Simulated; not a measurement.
## B3N4: geometry relaxation (part 1 of 4)

System: B3N4 (slab, 7 atoms in the cell).
Method: DFT PBE+D3(BJ), scalar-relativistic, plane waves, PAW, spin-polarised.

The structure derives from a Materials Project entry. The input holds or restrains some coordinates. It belongs to a series of runs on one base structure; here: N put at a top B site.

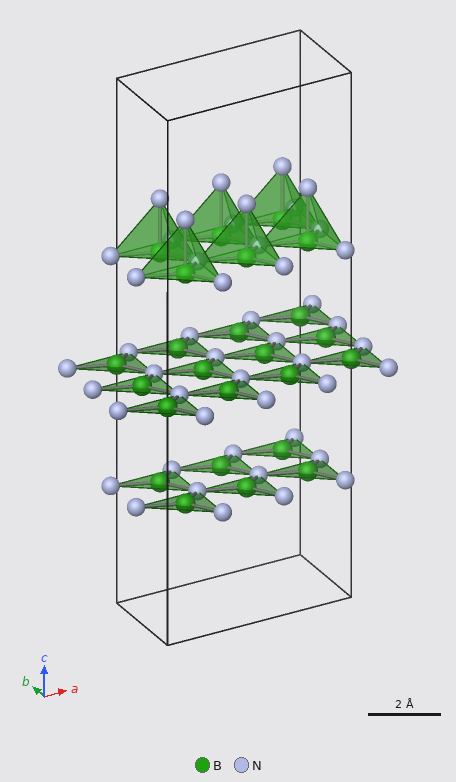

The structure as given in the input (polyhedral view of the 3 × 2 repeat of the cell, with the vacuum cut short, seen slightly off an axis; polyhedra are completed across the faces of the cell). An atom can appear more than once, as a periodic image.

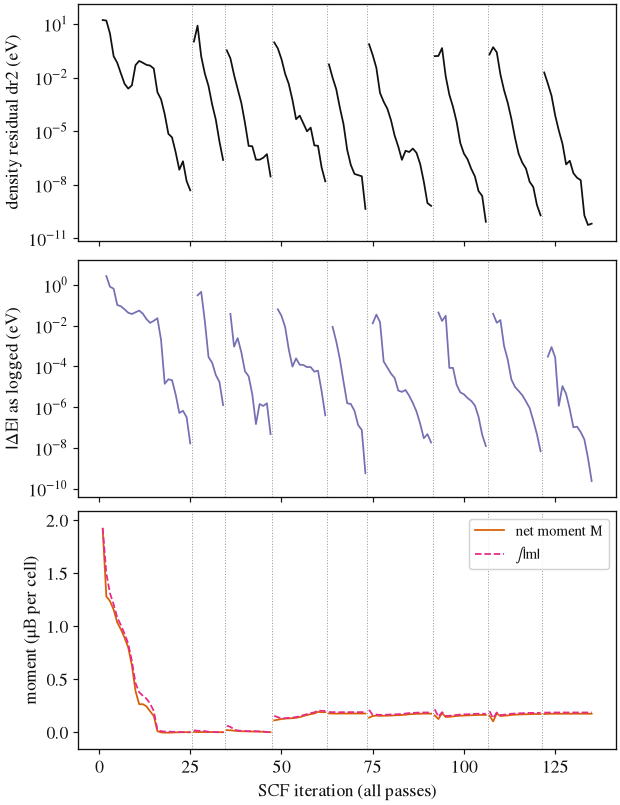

Convergence of the self-consistent field: density residual dr2, size of the energy change and magnetic moment against the SCF iteration. The dotted lines part the SCF passes of the relaxation: geometry steps, rejected trials and re-solves on a re-selected basis. The 9 passes take 9 to 25 iterations each, 135 in all. The net moment goes from 1.9 to 0.2 μB per cell.

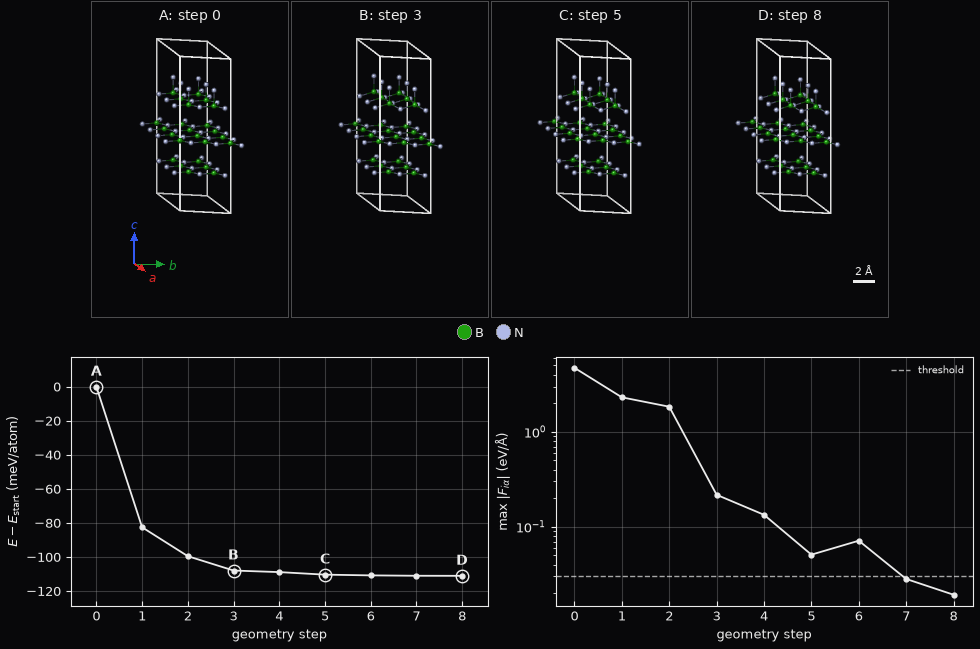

Frames of the restrained relaxation (ball-and-stick view of the 3 × 2 repeat of the cell, with the vacuum cut short, with bonded neighbours outside it, seen slightly off an axis) above the curves, on which the letters mark them (the first geometry is step 0 here and step 1 in the log).

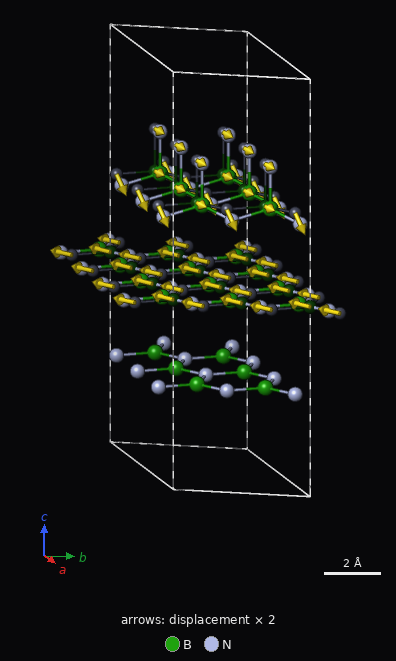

Start (faint) and end (solid) with the displacements as yellow arrows, magnified 2 times (ball-and-stick view of the 3 × 2 repeat of the cell, with the vacuum cut short, with bonded neighbours outside it, seen slightly off an axis). After 8 geometry steps the energy has fallen by 111 meV per atom. Largest force component: 4.7 eV/Å at the start, 0.019 eV/Å at the end. The largest moves, 0.54 Å, are those of B3 and N4. Largest moves by element: N 0.54 Å, B 0.54 Å. The cell doesn't change. Among the contacts that change: B5–N6 1.447 → 1.483 Å, B5–N7 1.560 → 1.546 Å. Among the angles that change: N6–B5–N7 90.0° → 102.8°, B5–N6–B5 119.9° → 115.3°, N6–B5–N6 119.9° → 115.3°. (Atoms are counted from 1 in the order of the input.)

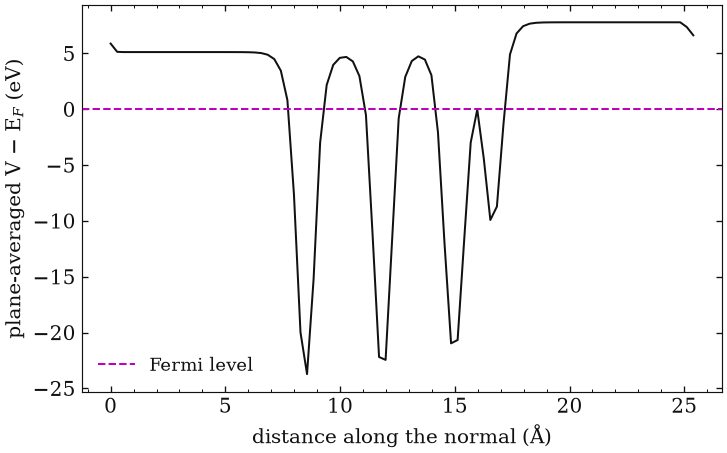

Plane average of the electrostatic potential energy of an electron across the cell, from the Fermi level. The vacuum level lies 7.79 eV above the Fermi level on the upper side and 5.12 eV on the lower.

These pictures come from the run below.

The input:
```yaml
crystal:
  lattice:
    - [2.5051851808, 0.0, 0.0]
    - [1.2500915904, 2.17099604, 0.0]
    - [0.0, 0.0, 25.6789643053]
  atoms:
    - { symbol: B, position: [0.4998931263, 0.4998931263, 0.3310102346] }
    - { symbol: "N", position: [0.8334068837, 0.8334068837, 0.3310102346] }
    - { symbol: B, position: [0.9998931263, 0.9998931263, 0.4610576195] }
    - { symbol: "N", position: [0.3334068837, 0.3334068837, 0.4610576195] }
    - { symbol: B, position: [0.4998931263, 0.4998931263, 0.5911050043] }
    - { symbol: "N", position: [0.8334068837, 0.8334068837, 0.5911050043] }
    - { symbol: "N", position: [0.4998931263, 0.4998931263, 0.651855118], spin: 3.0 }
basis:
  ecutwfc: 420
kpoints:
  mp_grid: { grid: [12, 12, 1] }
hamiltonian:
  xc: pbe
  dispersion: d3bj
scf:
  occupations: { method: gaussian, width: 0.05 }
output:
  forces: true
  eigenvalues: true
  populations: true
magnetization:
  spin_polarized: true
relax:
  adjacent_minimum: "off"
  f_tol: 0.03
  max_steps: 70
  constraints: [{ sites: [0, 1] }]
efield:
  axis: 3
  dipole_correction: true
  ramp_width: 0.04
```

Command:
```bash
dft run input.yaml --threads 1 --pin off --max-ram 2560MiB --backend cpu --events-out ev --progress --plain --runs-dir out
```

What the program printed:
```
Engine: dft, aarch64-unknown-linux-gnu
Pseudopotentials: kind: paw
Pseudopotential: B, paw, valence charge 3, recommended cutoff 420 eV (normal), B.paw
Pseudopotential: N, paw, valence charge 5, recommended cutoff 420 eV (normal), N.paw
Functional definition: PBE
  parameter kappa = 0.804
  parameter beta = 0.06672455060314922
  exchange = pbe_x(kappa = kappa, mu = beta*pi^2/3)
  correlation = pbe_c(beta = beta)
Crystal: 7 atoms, lattice volume = 139.661 Å³
Basis set: ecut = 420 eV, 2719 PW (Γ), exchange–correlation on 36×36×360 points (8 copies of the dense FFT grid, shifted against one another)
Bands: 23, of which v1, the nominal top of the filled ones, is band 15 counted from 1 (14 counted from 0)
Symmetry: 2 space group operations
k-points: 43 of 144 (time reversal used)
Non-local potential: B, projectors of the file, l = 0: 2, l = 1: 2, l = 2: 1
Non-local potential: N, projectors of the file, l = 0: 2, l = 1: 2, l = 2: 1
PAW form: soft (Blöchl's): semilocal exchange-correlation on the pseudo side does not see the compensation charge
PAW one-centre angular grid: B, 110 points (default); XC on 64 Gauss nodes
PAW one-centre angular grid: N, 110 points (default); XC on 64 Gauss nodes
Starting moments: Σ|m| = 3 μB on 1 of 7 sites
Initial wavefunctions: pseudopotential atomic-orbital guess
Functional: x = pbe(κ = 0.804, μ = 0.2195149727645171), c = pbe(β = 0.06672455060314922)
```

Time and hardware: the PBE+D3(BJ) relaxation behind this (7 atoms in its input) needed 7.2 min of wall time on one thread of Arm Neoverse V2, with a peak memory of 0.51 GiB. The host was shared, and the program was a development build.
